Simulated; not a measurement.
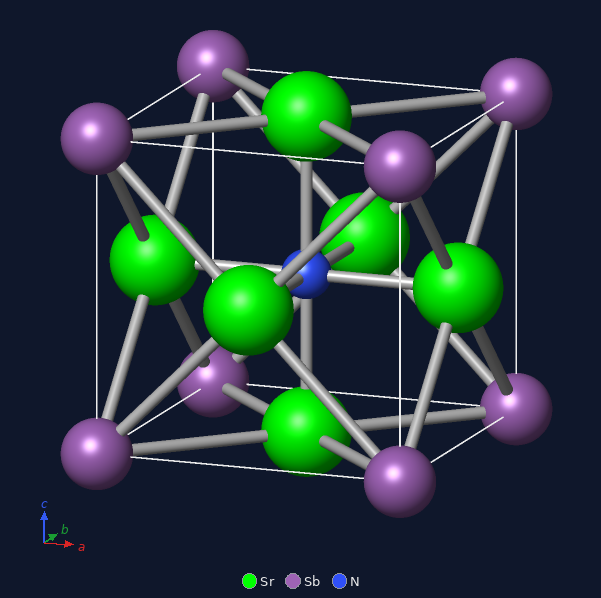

The crystal in a ball-and-stick representation, seen slightly off an axis. One conventional unit cell is framed, with atoms on its boundary repeated. Cell: a = 5.21 Å, b = 5.21 Å, c = 5.21 Å, α = 90.00°, β = 90.00°, γ = 90.00°.

It goes back to a structure listed in the Materials Project. Earlier steps of the study may have refined or changed the cell and positions. It was run through an electronic-structure code as a DFT input.

Give a description of the structure.

The solid is Sr3SbN. The structure has Pm-3m (No. 221) symmetry and a primitive cubic lattice. Type of structure: cubic antiperovskite. Atoms per cell: 5 (3 Sr, 1 Sb, 1 N). The coordination shell of Sr holds four Sb and two N in a distorted octahedral arrangement (about 3.7 Å to Sb, 2.6 Å to N). The Sb atoms are each bonded to twelve Sr in a cuboctahedral arrangement at about 3.7 Å. Each N atom is coordinated by six Sr in an octahedral arrangement at about 2.6 Å. The bonds build a three-dimensional framework.

Results below were computed with an electronic-structure code, DFT PBE, scalar-relativistic, plane waves, PAW; the settings were wavefunction cutoff 420 eV, k-point mesh 8×8×8, Gaussian smearing of 0.01 eV, no spin polarisation.

What is the electronic character?

A semiconductor at this level, with a gap of 0.29 eV, direct.

Give the Bader charge of each element.

Sr +1.31 e; Sb -1.98 e; N -1.95 e.

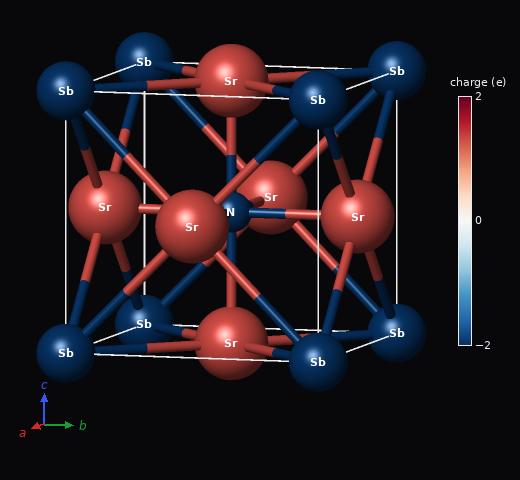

The atoms coloured by those charges. The run's cell of 5 atoms is drawn.

Has the structure come to rest?

Yes. All forces vanish to within 0.01 eV/Å. The pressure is 0.0 GPa, close to zero.

Cost: a run of the PBE single point behind this (5 atoms in its input) took 61 s (wall time) on one thread of Arm Neoverse V2. The command was `dft run input.yaml --threads 1 --pin off --max-ram 2560MiB --backend cpu --events-out ev --progress --plain --runs-dir out`. The host was shared, so the time is rough. The program was a development build.
